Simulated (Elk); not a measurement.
Run report: MgBr₂, single-point calculation

MgBr₂ (P-3m1, 3 atoms in the cell), computed with DFT, PBEsol, all-electron APW+lo, Dirac cores, scalar-relativistic bands, no spin polarisation (Elk 11.2.3 (patched build)).

The structure derives from an entry of the Crystallography Open Database.

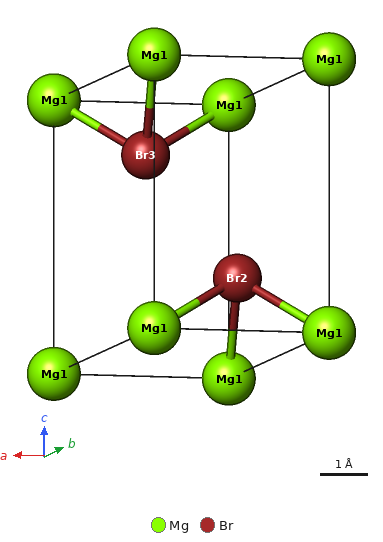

Figure 1. The input geometry (ball-and-stick view of the cell of the calculation, seen at an oblique angle; atoms are numbered from 1 in the order of the input).

## The input (elk.in)
```
tasks
  0

xctype
  22

rgkmax
  7.0

gmaxvr
  12.0

lmaxapw
  8

lmaxo
  6

lmaxi
  3

nrmtscf
  1.5

nempty
  5

epspot
  1e-06

epsengy
  1e-05

maxscl
  120

lradstp
  4

swidth
  0.001

sppath
  './'

avec
  7.19985653482 0.00000000000 0.00000000000
  -3.59992826741 6.23525866273 0.00000000000
  0.00000000000 0.00000000000 11.82968554016

atoms
  2
  'Mg.in'
  1
  0.000000000000 0.000000000000 0.000000000000   0.000 0.000 0.000
  'Br.in'
  2
  0.333333333000 0.666666667000 0.250000000000   0.000 0.000 0.000
  0.666666667000 0.333333333000 0.750000000000   0.000 0.000 0.000

ngridk
  6 6 4
```

Hardware: 1 thread of Arm Neoverse V1, 24 GiB of memory available, shared host.

Launch command:
```bash
OMP_NUM_THREADS=1 elk
```

## Standard output
```
┌─────────────────────────────────┐
│ Elk code version 11.2.3 started │
└─────────────────────────────────┘

Info(readinput): the functional depends on the density's gradient
 twice the muffin-tin radial points are taken where nrmtscf is not given

┌──────────────────┐
│ Current task : 0 │
└──────────────────┘

Warning(gndstate): the lowest level lies among the core levels :   -2.687897526      -2.125458826
 is it the species file's wish, or a core state in the basis a second time?

Warning(gndstate): core states of species 2 leak from the muffin-tin :   0.1266720844E-02

┌──────────────────┐
│ Elk code stopped │
└──────────────────┘
```

## INFO.OUT (set-up, first and last loops)
```
┌─────────────────────────┐
│ Elk code version 11.2.3 │
└─────────────────────────┘

All units are atomic (Hartree, Bohr, etc.)

┌─────────────────────────────────────────────────┐
│ Ground-state run starting from atomic densities │
└─────────────────────────────────────────────────┘

Lattice vectors :
   7.199856535       0.000000000       0.000000000
  -3.599928267       6.235258663       0.000000000
   0.000000000       0.000000000       11.82968554

Reciprocal lattice vectors :
  0.8726820148      0.5038431962      -0.000000000
   0.000000000       1.007686392       0.000000000
   0.000000000      -0.000000000      0.5311371368

Unit cell volume      :    531.0696924
Brillouin zone volume :   0.4670765758

Muffin-tin inner radius fraction :   0.1000000000E-01

Nuclei treated as point charges

Species : 1 (Mg)
 parameters loaded from : Mg.in
 name : magnesium
 nuclear charge    :   -12.00000000
 electronic charge :    12.00000000
 atomic mass :    44305.30466
 muffin-tin radius :    2.310000000
 number of radial points in muffin-tin :    597
 inner part over the whole radius :   0.9962422891E-02
 number on inner part of muffin-tin    :    421
 approximate nuclear radius :   0.5710277704E-04
 number of mesh points to nuclear radius :    192
 atomic positions (lattice), magnetic fields (Cartesian) :
  1 :   0.00000000  0.00000000  0.00000000    0.00000000  0.00000000  0.00000000

Species : 2 (Br)
 parameters loaded from : Br.in
 name : bromine
 nuclear charge    :   -35.00000000
 electronic charge :    35.00000000
 atomic mass :    145656.0816
 muffin-tin radius :    2.520000000
 number of radial points in muffin-tin :    749
 inner part over the whole radius :   0.9217339709E-02
 number on inner part of muffin-tin    :    533
 approximate nuclear radius :   0.7858070945E-04
 number of mesh points to nuclear radius :    271
 atomic positions (lattice), magnetic fields (Cartesian) :
  1 :   0.33333333 -0.33333333  0.25000000    0.00000000  0.00000000  0.00000000
  2 :  -0.33333333  0.33333333 -0.25000000    0.00000000  0.00000000  0.00000000

Total number of atoms per unit cell :    3
Total muffin-tin volume :    185.6991522
 ratio of muffin-tin to unit cell volume :   0.3496700242

Spin treatment :
 spin-unpolarised

Number of Bravais lattice symmetries :   24
Number of crystal symmetries         :   12
Crystal has inversion symmetry
Real symmetric eigensolver will be used

k-point grid :      6     6     4
k-point offset :    0.000000000       0.000000000       0.000000000
k-point set is reduced with full crystal symmetry group
Total number of k-points :       24

Muffin-tin radius times maximum |G+k| :    7.000000000
 using average radius
Maximum |G+k| for APW functions       :    2.857142857
Maximum (1/2)|G+k|²                   :    4.081632653
Maximum |G| for potential and density :    12.00000000
Constant for pseudocharge density :    8
 order of it for each species :   15  15
 order of it for pair densities of each species (exact exchange by exxq0 0: 15) :    8  10
Radial integration step length :    4

G-vector grid sizes :     28    28    48
Number of G-vectors :    15531

Maximum angular momentum used for
 APW functions            :    8
 outer part of muffin-tin :    6
 inner part of muffin-tin :    3

Total nuclear charge    :   -82.00000000
Total core charge       :    58.00000000
Total valence charge    :    24.00000000
Total excess charge     :    0.000000000
Total electronic charge :    82.00000000

Effective Wigner radius, rₛ :    1.156333263

Number of empty states         :     15
Total number of valence states :     28
Total number of core states    :     58

Third-order local-orbitals added for an l without core states : T
Total number of local-orbitals :     41

Exchange-correlation functional :     22     0     0
 PBEsol, Phys. Rev. Lett. 100, 136406 (2008)
 gradient requirement :    1
 generalised gradient approximation (GGA)

Smearing type :    3
 Fermi-Dirac
Smearing width :   0.1000000000E-02
Effective electronic temperature (K) :    315.7750248

Mixing type :    3
 Broyden mixing, J. Phys. A: Math. Gen. 17, L317 (1984)

Kohn-Sham potential initialised from atomic data

┌──────────────────────────────┐
│ Self-consistent loop started │
└──────────────────────────────┘

┌─────────────────┐
│ Loop number : 1 │
└─────────────────┘

Energies :
 Fermi                       :    -0.59029361981722E-01
 sum of occupied eigenvalues :     -3143.5660941309
 electron kinetic            :      5541.1054486362
 core electron kinetic       :      5431.0649403295
 Coulomb                     :     -10754.327657367
 Coulomb potential           :     -8417.7027299799
 nuclear-nuclear             :     -617.71237703933
 electron-nuclear            :     -11865.995025660
 Hartree                     :      1729.3797453320
 Madelung                    :     -6545.4762923770
 xc potential                :     -266.96881278720
 exchange                    :     -192.70173110484
 correlation                 :     -4.4482648803274
 electron entropic           :    -0.21608337405074E-11
 total energy                :     -5410.3722047159

Charges :
 core                        :    58.00000000
 valence                     :    24.00000000
 interstitial                :    3.739591797
 muffin-tins (core leakage)
  species : 1 (Mg)
   atom 1                    :    10.47564426     ( -0.3449424359E-06)
  species : 2 (Br)
   atom 1                    :    33.89238197     (  0.1273436556E-02)
   atom 2                    :    33.89238197     (  0.1273436556E-02)
 total in muffin-tins        :    78.26040820
 total calculated charge     :    81.99708517
 total charge                :    82.00000000
 error                       :   0.2914830897E-02

┌─────────────────┐
│ Loop number : 2 │
└─────────────────┘

Energies :
 Fermi                       :    -0.58034226232832E-01
 sum of occupied eigenvalues :     -3143.4886396442
 electron kinetic            :      5537.7176425043
 core electron kinetic       :      5428.3673160450
 Coulomb                     :     -10754.326910180
 Coulomb potential           :     -8417.7083198176
 nuclear-nuclear             :     -617.71237703933
 electron-nuclear            :     -11865.985790568
 Hartree                     :      1729.3712574266
 Madelung                    :     -6545.4727502716
 xc potential                :     -263.49796233086
 exchange                    :     -192.70151723183
 correlation                 :     -4.4482733982924
 electron entropic           :    -0.21603029742048E-11
 total energy                :     -5413.7590583062

Charges :
 core                        :    58.00000000
 valence                     :    24.00000000
 interstitial                :    3.740648043
 muffin-tins (core leakage)
  species : 1 (Mg)
   atom 1                    :    10.47633503     ( -0.3449424373E-06)
  species : 2 (Br)
   atom 1                    :    33.89150846     (  0.1273508632E-02)
   atom 2                    :    33.89150846     (  0.1273508632E-02)
 total in muffin-tins        :    78.25935196
 total calculated charge     :    81.99708514
 total charge                :    82.00000000
 error                       :   0.2914856568E-02

RMS change in Kohn-Sham potential (target) :   0.4498339527     (  0.1000000000E-05)
Absolute change in total energy (target)   :    3.386853590     (  0.1000000000E-04)

[... loops left out ...]

┌──────────────────┐
│ Loop number : 15 │
└──────────────────┘

Energies :
 Fermi                       :     0.51458135675703E-01
 sum of occupied eigenvalues :     -3134.8757899830
 electron kinetic            :      5541.5725841934
 core electron kinetic       :      5431.1047430459
 Coulomb                     :     -10754.356726658
 Coulomb potential           :     -8417.8494466373
 nuclear-nuclear             :     -617.71237703933
 electron-nuclear            :     -11865.731747194
 Hartree                     :      1729.0873975762
 Madelung                    :     -6545.4320033389
 xc potential                :     -258.59892753905
 exchange                    :     -192.69833958123
 correlation                 :     -4.4488277305016
 electron entropic           :    -0.21343133675196E-11
 total energy                :     -5409.9313097760

Charges :
 core                        :    58.00000000
 valence                     :    24.00000000
 interstitial                :    3.798116739
 muffin-tins (core leakage)
  species : 1 (Mg)
   atom 1                    :    10.51874808     ( -0.3449424337E-06)
  species : 2 (Br)
   atom 1                    :    33.84156759     (  0.1266720934E-02)
   atom 2                    :    33.84156759     (  0.1266720934E-02)
 total in muffin-tins        :    78.20188326
 total calculated charge     :    81.99710781
 total charge                :    82.00000000
 error                       :   0.2892194818E-02

RMS change in Kohn-Sham potential (target) :   0.3491651024E-07 (  0.1000000000E-05)
Absolute change in total energy (target)   :   0.6010670404E-05 (  0.1000000000E-04)

Convergence targets achieved

┌──────────────────┐
│ Loop number : 16 │
└──────────────────┘

Energies :
 Fermi                       :     0.51458107145750E-01
 sum of occupied eigenvalues :     -3134.8757919280
 electron kinetic            :      5541.5725823859
 core electron kinetic       :      5431.1047418617
 Coulomb                     :     -10754.356726699
 Coulomb potential           :     -8417.8494471755
 nuclear-nuclear             :     -617.71237703933
 electron-nuclear            :     -11865.731746993
 Hartree                     :      1729.0873973329
 Madelung                    :     -6545.4320031117
 xc potential                :     -258.59892713832
 exchange                    :     -192.69833956196
 correlation                 :     -4.4488277321306
 electron entropic           :    -0.21343133082394E-11
 total energy                :     -5409.9313116076

Charges :
 core                        :    58.00000000
 valence                     :    24.00000000
 interstitial                :    3.798116807
 muffin-tins (core leakage)
  species : 1 (Mg)
   atom 1                    :    10.51874807     ( -0.3449424355E-06)
  species : 2 (Br)
   atom 1                    :    33.84156756     (  0.1266720844E-02)
   atom 2                    :    33.84156756     (  0.1266720844E-02)
 total in muffin-tins        :    78.20188319
 total calculated charge     :    81.99710781
 total charge                :    82.00000000
 error                       :   0.2892194238E-02

┌──────────────────────────────┐
│ Self-consistent loop stopped │
└──────────────────────────────┘

Warning : the lowest level lies among the core levels :   -2.687897526      -2.125458826

Warning : core states of species 2 leak from the muffin-tin :   0.1266720844E-02

Wrote STATE.OUT
```

## File EVALCORE.OUT
```
Species :    1 (Mg), atom :    1
 n =  1, l =  0, k =  1 :   -45.94318645

Species :    2 (Br), atom :    1
 n =  1, l =  0, k =  1 :   -488.5816856
 n =  2, l =  0, k =  1 :   -63.30352017
 n =  2, l =  1, k =  1 :   -56.98839552
 n =  2, l =  1, k =  2 :   -55.24473791
 n =  3, l =  0, k =  1 :   -8.419990618
 n =  3, l =  1, k =  1 :   -6.225275407
 n =  3, l =  1, k =  2 :   -5.974122202
 n =  3, l =  2, k =  2 :   -2.165334363
 n =  3, l =  2, k =  3 :   -2.125458826

Species :    2 (Br), atom :    2
 n =  1, l =  0, k =  1 :   -488.5816856
 n =  2, l =  0, k =  1 :   -63.30352017
 n =  2, l =  1, k =  1 :   -56.98839552
 n =  2, l =  1, k =  2 :   -55.24473791
 n =  3, l =  0, k =  1 :   -8.419990618
 n =  3, l =  1, k =  1 :   -6.225275407
 n =  3, l =  1, k =  2 :   -5.974122202
 n =  3, l =  2, k =  2 :   -2.165334363
 n =  3, l =  2, k =  3 :   -2.125458826
```

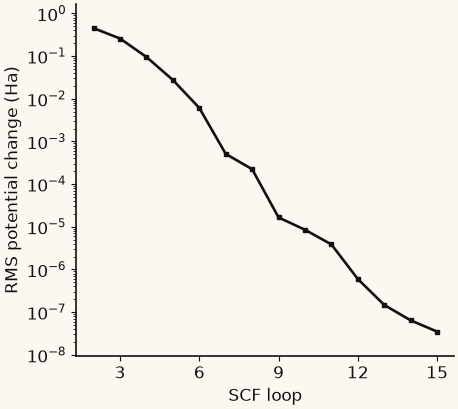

Figure 2. Convergence of the self-consistent field: RMS potential change against the SCF loop. The residual falls at every step.

## Key numbers

| quantity | value |
| --- | --- |
| outcome | converged |
| space group (tolerance 0.01 Å) | P-3m1 (164) |
| total energy | −5409.931312 hartree |
| Fermi energy | 0.051458 hartree |
| wall time | 12 s |
| peak memory | 0.06 GiB |

Warnings of the run: the lowest level lies among the core levels :   -2.687897526      -2.125458826 is it the species file's wish, or a core state in the basis a second time?; core states of species 2 leak from the muffin-tin.
